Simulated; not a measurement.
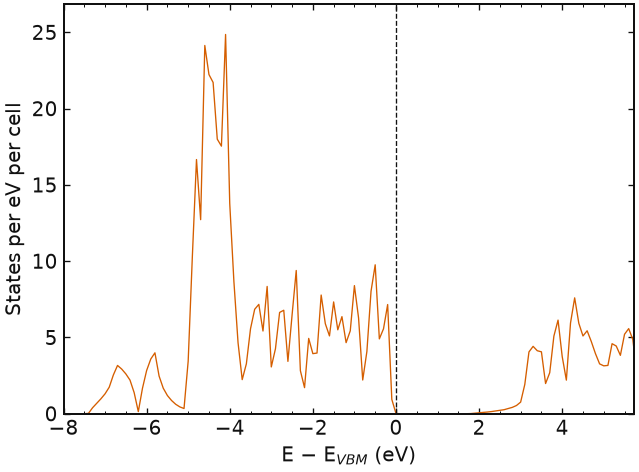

Density of states. Energies are counted from the top of the valence band.

This input was run:

```yaml
crystal:
  lattice:
    - [-2.877, 2.877, 5.1475]
    - [2.877, -2.877, 5.1475]
    - [2.877, 2.877, -5.1475]
  atoms:
    - { symbol: Ag, position: [0.75, 0.25, 0.5] }
    - { symbol: Ag, position: [0.0, 0.0, 0.0] }
    - { symbol: Ga, position: [0.25, 0.75, 0.5] }
    - { symbol: Ga, position: [0.5, 0.5, 0.0] }
    - { symbol: S, position: [0.179, 0.625, 0.054] }
    - { symbol: S, position: [0.875, 0.821, 0.446] }
    - { symbol: S, position: [0.571, 0.125, 0.946] }
    - { symbol: S, position: [0.375, 0.429, 0.554] }
hamiltonian:
  xc: pbe
  pseudopotentials: { kind: paw, partial_waves: polarizable }
  hubbard: { sites: [{ species: Ag, l: d, u_eff: 4.0 }] }
kpoints:
  mp_grid: { grid: [7, 7, 7] }
scf:
  occupations: { method: tetrahedron }
  n_extra_bands: 20
output:
  forces: true
  stress: true
  dos: { projected: false, de: 0.05, nscf_kmesh: { grid: [11, 11, 11] } }
  write_density: true
  write_potential: true
  elf: true
  volumetric_format: npy
```

System: chalcopyrite-type GaAgS$_{2}$, space group I-42d, 8 atoms in the primitive cell.

PBE, Ag d U = 4 eV, built-in PAW polarizable, no spin polarisation, no spin-orbit coupling, 7×7×7 k mesh in the self-consistent step, 420 eV cutoff, tetrahedron occupations.

Metal or insulator, going by the density of states?

There is a gap; over the k points computed it is 1.73 eV.

Where is the tallest peak of the filled states in the window?

Within the window shown, the tallest peak of the filled states lies 4.1 eV under the valence-band top, at about 25 states per eV and cell.

The density of states comes from the program's own step for it, whose mesh and broadening can differ from those of the self-consistent step. Odd divisions of the mesh miss points on the zone boundary, where band edges often lie, so the gap on the mesh can be too wide. The cell is at 5 GPa in this functional.

The run behind this (8 atoms in its input) took 35 s of wall time on 4 threads of Arm Neoverse V1. Launch command: `dft run input.yaml --threads 4 --pin off --max-ram 10240MiB --backend cpu --events-out ev --progress --plain --runs-dir out`. The host was shared with other jobs. The program was a development build.
